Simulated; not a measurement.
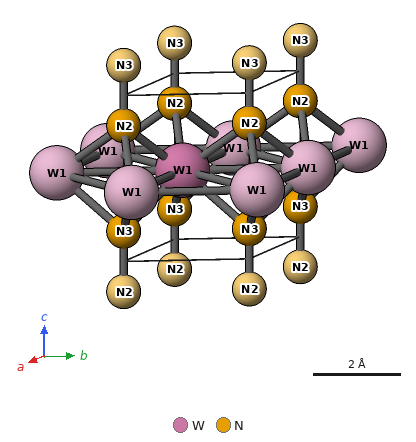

Figure 1. The structure as given in the input (ball-and-stick view of the cell of the calculation, seen slightly off an axis; neighbours outside the cell are drawn fainter; atoms are numbered from 1 in the order of the input). An atom can appear more than once, as a periodic image.

## Run report: WN2, band-structure calculation

- system: WN2 (P-6m2, 3 atoms in the cell)
- method: DFT PBE, scalar-relativistic, plane waves, PAW, no spin polarisation

The structure comes from a database or a generator, so it may or may not be a known phase. Figures and captions count atoms from 1; the log counts them from 0 in places.

What the program printed
```
scf.n_extra_bands = 7 over 12 filled bands (N_el = 24.0): the run solves 19 bands
Engine: dft, x86_64-unknown-linux-gnu
Pseudopotentials: kind: paw
Pseudopotential: W, paw, valence charge 14, recommended cutoff 420 eV (normal), W.paw
Pseudopotential: N, paw, valence charge 5, recommended cutoff 420 eV (normal), N.paw
Functional definition: PBE
  parameter kappa = 0.804
  parameter beta = 0.06672455060314922
  exchange = pbe_x(kappa = kappa, mu = beta*pi^2/3)
  correlation = pbe_c(beta = beta)
Crystal: 3 atoms, lattice volume = 28.996 Å³
Basis set: ecut = 420 eV, 565 PW (Γ), exchange–correlation on 40×40×54 points (8 copies of the dense FFT grid, shifted against one another)
Bands: 19, of which v1, the nominal top of the filled ones, is band 12 counted from 1 (11 counted from 0)
Symmetry: 12 space group operations
Space group: P-6m2 (ITA 187), of the structure as read, at distance tolerance 3.1e-5 Å
k-points: 95 of 1152 (time reversal used)
Non-local potential: W, projectors of the file, l = 0: 3, l = 1: 2, l = 2: 2, l = 3: 1
Non-local potential: N, projectors of the file, l = 0: 2, l = 1: 2, l = 2: 1
PAW form: soft (Blöchl's): semilocal exchange-correlation on the pseudo side does not see the compensation charge
PAW one-centre angular grid: W, 590 points (default); XC on 64 Gauss nodes
PAW one-centre angular grid: N, 110 points (default); XC on 64 Gauss nodes
Initial density: superposition of atomic densities (neutral atoms: chi_scale 0, normalization atom), corrected by the library's trained network
Initial wavefunctions: pseudopotential atomic-orbital guess
Functional: x = pbe(κ = 0.804, μ = 0.2195149727645171), c = pbe(β = 0.06672455060314922)
SCF iter   1: F=—  HF=-11153.614833 eV  |F-HF|=—  |Δ(HF+E_count)|=         —  Δρ=1.02e-2  dr2=1.60e-2  ethr=1.77e-3  ⟨swp⟩=6.5  Hψ=9224  notcnv=0  defer=2
preconditioner: auto → none  [insulator: Δε(μ)=1.109 eV  Ē_g=14.284 eV  σ=0.020 eV  W_gap=1.00  n_scr=8 (ndim 8)  ℏωp=27.6 eV  f_vac=0.001  D(μ)=0.00/eV (n_scr^D=0)  ε∞_Penn≈4.7]
SCF iter   2: F=—  HF=-11153.615120 eV  |F-HF|=—  |Δ(HF+E_count)|=   2.87e-4  Δρ=4.97e-3  dr2=2.98e-3  ethr=6.65e-5  ⟨swp⟩=2.0  Hψ=3045  notcnv=0  defer=185
SCF iter   3: F=—  HF=-11153.615844 eV  |F-HF|=—  |Δ(HF+E_count)|=   7.24e-4  Δρ=5.26e-4  dr2=6.05e-5  ethr=1.24e-5  ⟨swp⟩=2.2  Hψ=2215  notcnv=0  defer=185
SCF iter   4: F=—  HF=-11153.615829 eV  |F-HF|=—  |Δ(HF+E_count)|=   1.48e-5  Δρ=1.20e-4  dr2=1.26e-6  ethr=2.52e-7  ⟨swp⟩=2.0  Hψ=2253  notcnv=0  defer=185
iter 5 did not close the SCF: its close was put off for the readings that it lacked (scf_convergence_deferred on its scf_iter line)
SCF iter   5: F=-11153.615831 eV  HF=-11153.615830 eV  |F-HF|=2.34e-8  |Δ(HF+E_count)|=   1.11e-6  Δρ=2.25e-5  dr2=3.89e-8  ethr=5.25e-9  ⟨swp⟩=2.0  Hψ=2616  notcnv=0  defer=185
SCF iter   6: F=-11153.615831 eV  HF=-11153.615831 eV  |F-HF|=4.60e-10  |Δ(HF+E_count)|=   2.84e-8  Δρ=2.67e-6  dr2=8.17e-10  ethr=1.62e-10  ⟨swp⟩=10.7  Hψ=11623  notcnv=0
SCF 1 converged in 6 iterations: F = -11153.615831 eV  dr2 = 8.17e-10
  greatest PAW one-centre occupation: 1.000 electrons in one spin orbital (limit 2), on the W atom at site 0 (counted from 0), in its partial waves of l = 0
```

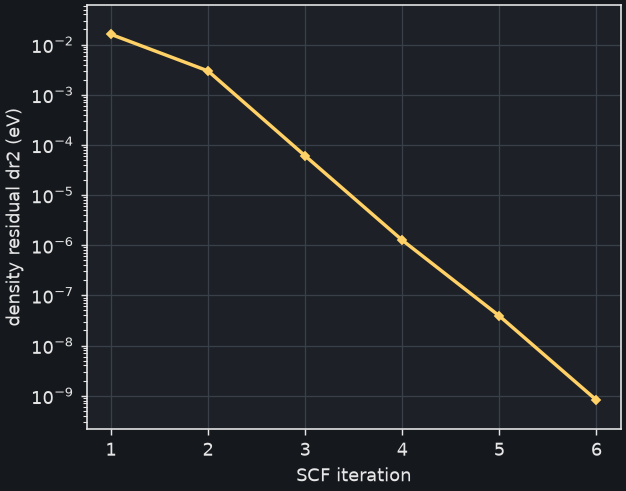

Figure 2. Convergence of the self-consistent field: density residual dr2 against the SCF iteration. The residual falls at every step.

```
NSCF: frozen V_eff on 129 k-points
NSCF: frozen V_eff on 259 k-points
SCF converged after 6 iterations
Free energy (F): -11153.615831 eV
Harris-Foulkes:  -11153.615831 eV  (|F-HF|=4.60e-10)
Internal energy: -11153.615831 eV  (E = F + TS)
E sigma→0 (E₀):  -11153.615831 eV
Fermi energy:    18.032008 eV
--- Per-component energies (eV) ---
  E_band       = -91.381622
  E_kinetic    = 714.416305
  E_local      = -1070.096732  (includes V_loc(G=0)·N_el)
  E_nonlocal   = 90.057481
  E_hartree    = 364.381749
  E_xc         = -387.158089
  E_vxc        = -391.682269  (∫ρ·V_xc dr)
  E_paw        = -8816.657642  (= ΣΔE_a)
  E_vpaw       = -162.839345  (= ΣTr[D̂ρ^β])
  E_aug_tail   = 0.000139  (compensation charges beyond the density's cutoff)
  E_ewald      = -2048.559042
  E_smearing   = -0.000000  (= −TS)
  E_closure    = 0.000000  (closes the sum)
  Σ components = -11153.615831   (vs F -11153.615831, Δ=0.00e0)
--- Forces (eV/Å), atoms counted from 1 ---
  atom   1  W      0.00000000    -0.00000000     0.00000000
  atom   2  N      0.00000000    -0.00000000     0.00009041
  atom   3  N      0.00000000    -0.00000000    -0.00009041
  max |Σ_I F_I| component: 8.33e-16 eV/Å
--- Stress (GPa, compression-positive) ---
        0.004449      -0.000000       0.000000
       -0.000000       0.004449       0.000000
        0.000000       0.000000       0.004880
  P = ⅓ Tr σ = 0.0046 GPa (0.046 kbar)
--- Band table (eV; the first three rows and the last of 95) ---
  k-point 0: bands = ["-57.2522", "-21.4780", "-21.2773", "-21.2773", "-3.1345", "5.5014", "6.3547", "11.4491", "11.4491", "15.3939", "15.3939", "16.3565", "18.8309", "18.8309", "20.9836", "21.7376", "21.7376", "25.9901", "31.5911"]
  k-point 1: bands = ["-57.2522", "-21.4833", "-21.2771", "-21.2771", "-3.0192", "4.3454", "7.6255", "11.5341", "11.5341", "15.0581", "15.0581", "16.2382", "19.1404", "19.1404", "21.0361", "21.6966", "21.6966", "25.7222", "29.6129"]
  k-point 2: bands = ["-57.2520", "-21.4962", "-21.2766", "-21.2766", "-2.7062", "3.0377", "9.2837", "11.7836", "11.7836", "14.3468", "14.3468", "15.7762", "19.6693", "19.6693", "21.2947", "21.6985", "21.6985", "25.1545", "27.6661"]
  k-point 94: bands = ["-57.1888", "-21.8899", "-21.7879", "-21.3231", "-1.7407", "3.9637", "8.7743", "10.1462", "11.4221", "13.7271", "13.8462", "17.4789", "19.0191", "19.2819", "21.8371", "23.0006", "26.3933", "28.9590", "29.1073"]
--- Löwdin populations: 3 sites ---
  site symbol       q [e]
     0      W     13.0492
     1      N      5.4147
     2      N      5.4147
  spilling = 0.005054 (of n_electrons = 24.000000)
--- Bader charges: 3 sites ---
  site symbol  charge [e]  shift [e]
     0      W      1.8169     0.0011
     1      N     -0.9085     0.0006
     2      N     -0.9085     0.0006
  estimated error of the sums over rays = 5.8e-4 e
```

File bader_charges.tsv
```
# site	symbol	x_ang	y_ang	z_ang	partial_charge_e	electrons	volume_ang3	relative_density_drop	shared_charge_e	partial_wave_shift_e
# quadrature_error_electrons = 5.8e-4
0	W	1.4627	0.8445	1.9563	1.81693	72.18307	11.19	-	1.81693	0.00113
1	N	0.0000	0.0000	3.2015	-0.90846	7.90846	8.90	-	-0.90846	0.00056
2	N	0.0000	0.0000	0.7111	-0.90847	7.90847	8.90	-	-0.90847	0.00056
```

File populations.tsv
```
# site	symbol	l	j	q
# orbitals = lowdin
# n_electrons = 24.000000
# spilling = 0.005054
0	W	0_5S	-	1.965559
0	W	0_6S	-	0.510211
0	W	1_5P	-	5.987207
0	W	2_5D	-	4.586246
1	N	0_2S	-	1.432812
1	N	1_2P	-	3.981922
2	N	0_2S	-	1.432812
2	N	1_2P	-	3.981922
```

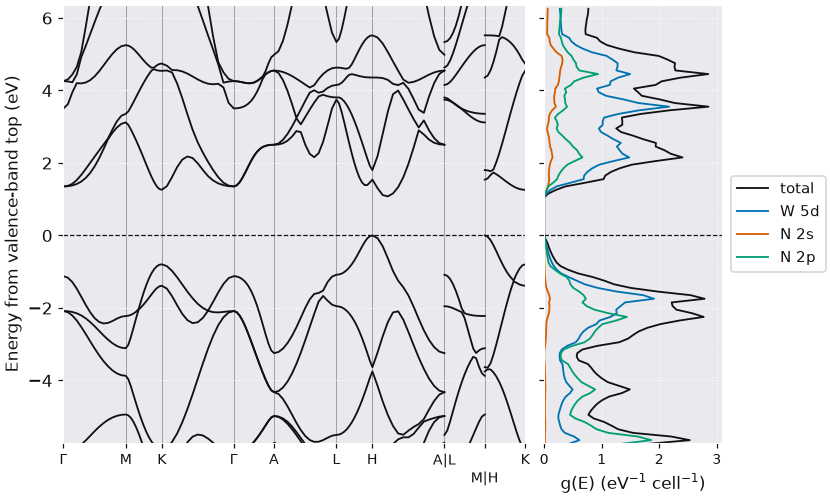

Figure 3. Band structure along Γ–M–K–Γ–A–L–H–A|L–M|H–K and density of states (projected on Löwdin-orthogonalised atomic shells), with energies from the valence-band top. There is a gap of 1.08 eV on this path, indirect, from H to between H and A.

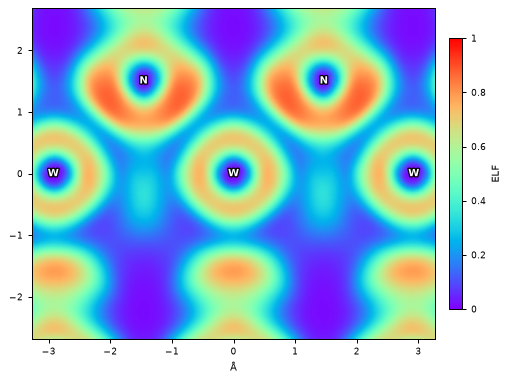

Figure 4. ELF on the (101̄) plane of the conventional cell. W–N (2.10 Å): the ELF is about 0.25 at the midpoint. W–W (2.93 Å): the ELF is about 0.30 at the midpoint. The strong features right at W lie inside the PAW spheres (semicore, d or f shells) and say nothing about bonding. The plotted fields are those of the smooth pseudo-waves, so they aren't physical inside the PAW spheres.

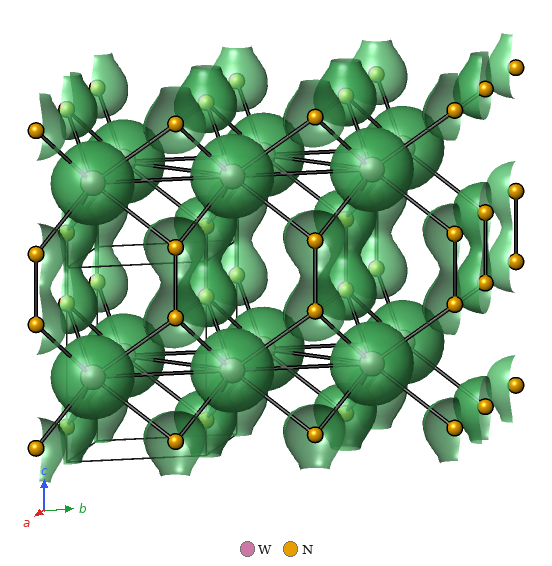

Figure 5. Isosurface of the valence pseudo-density at 1.5 e/Å³ (green), seen slightly off an axis. Sticks mark near contacts. The outline is the cell set on symmetry axes. At this value the density breaks into separate islands; it holds about 55 % of the electrons treated as valence (semicore included). It is pinched off along the W–N (2.10 Å) and W–W (2.93 Å) contacts. On the grid the lowest density along these lines, outside the cores, is 2.1 e/Å³ (N–N, 1.42 Å), 0.77 e/Å³ (W–N, 2.10 Å) and 0.33 e/Å³ (W–W, 2.93 Å).

This output came from the following input.

Input
```yaml
crystal:
  lattice:
    - [2.9253190162, 2.9e-09, 0.0]
    - [-1.4626595106, 2.5334005807, 0.0]
    - [0.0, 0.0, 3.9126082862]
  atoms:
    - { symbol: W, position: [0.6666666667, 0.3333333333, 0.5] }
    - { symbol: "N", position: [0.0, 0.0, 0.8182495062] }
    - { symbol: "N", position: [0.0, 0.0, 0.1817504938] }
basis:
  ecutwfc: 420
kpoints:
  mp_grid: { grid: [12, 12, 8] }
  band_path:
    path:
      - [[0.0, 0.0, 0.0], [0.5, 0.0, 0.0], [0.33333333, 0.33333333, 0.0], [0.0, 0.0, 0.0], [0.0, 0.0, 0.5], [0.5, 0.0, 0.5], [0.33333333, 0.33333333, 0.5], [0.0, 0.0, 0.5]]
      - [[0.5, 0.0, 0.5], [0.5, 0.0, 0.0]]
      - [[0.33333333, 0.33333333, 0.5], [0.33333333, 0.33333333, 0.0]]
    npoints: 14
hamiltonian:
  xc: pbe
scf:
  occupations: { method: gaussian, width: 0.02 }
  n_extra_bands: 7
output:
  forces: true
  stress: true
  eigenvalues: true
  populations: true
  dos: { projected: true, de: 0.02, nscf_kmesh: { grid: [18, 18, 12] } }
  bader: true
  write_density: true
  write_potential: true
  elf: true
  volumetric_format: npy
```

Command:
```bash
dft run input.yaml --threads 1 --pin off --max-ram 2560MiB --backend cpu --events-out ev --progress --plain --runs-dir out
```

Results in brief

```json
{"quantity": "outcome", "value": "converged"}
{"quantity": "space group (tolerance 0.01 Å)", "value": "P-6m2 (187)"}
{"quantity": "electrons treated", "value": "24"}
{"quantity": "free energy", "value": "−11153.6158 eV"}
{"quantity": "Fermi energy", "value": "18.032 eV"}
{"quantity": "gap on the k-point mesh", "value": "1.11 eV"}
{"quantity": "gap on the band path", "value": "1.08 eV"}
{"quantity": "pressure", "value": "0.00 GPa"}
{"quantity": "largest force (length of the vector)", "value": "under 0.001 eV/Å"}
{"quantity": "hardware", "value": "1 thread of Intel Xeon @ 2.50GHz (Skylake/Cascade Lake), 189 GiB of memory available, shared host"}
{"quantity": "wall time", "value": "95 s"}
{"quantity": "peak memory", "value": "0.38 GiB"}
```

Spin–orbit coupling is left out, which matters for W.
